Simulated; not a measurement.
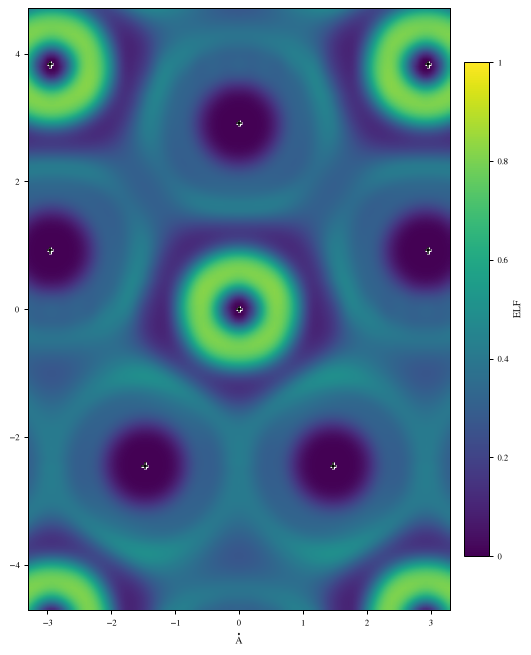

The ELF on a plane through atoms (crosses mark nuclei in the plane).

Theory: DFT PBEsol, scalar-relativistic, plane waves, PAW.

Candidates:
A. ZnGeN2, a = 5.45 Å, b = 6.41 Å, c = 5.19 Å, α = 90.00°, β = 90.00°, γ = 90.00°. Space group Pna2₁.
B. Zr5Sn4, a = 8.73 Å, b = 8.73 Å, c = 5.91 Å, α = 90.00°, β = 90.00°, γ = 120.00°. Space group P6₃/mcm; a structure from a database of computed crystals, not necessarily the ambient phase.

**Which system is this?**

Candidate B: Zr5Sn4 on the (11̄0) plane of the conventional cell, which holds Zr and Sn. Zr–Sn (2.86 Å): the ELF is about 0.35 at the midpoint. Sn–Sn (2.95 Å): the ELF is about 0.40 at the midpoint.

Of two timed runs behind this (inputs of 16 to 18 atoms), the shorter needed 56 s of wall time and the longer 4 min, on 8 threads of AMD EPYC (Zen 3) or virtual AMD Turin (Zen 5). The hosts were shared, and the program was a development build.
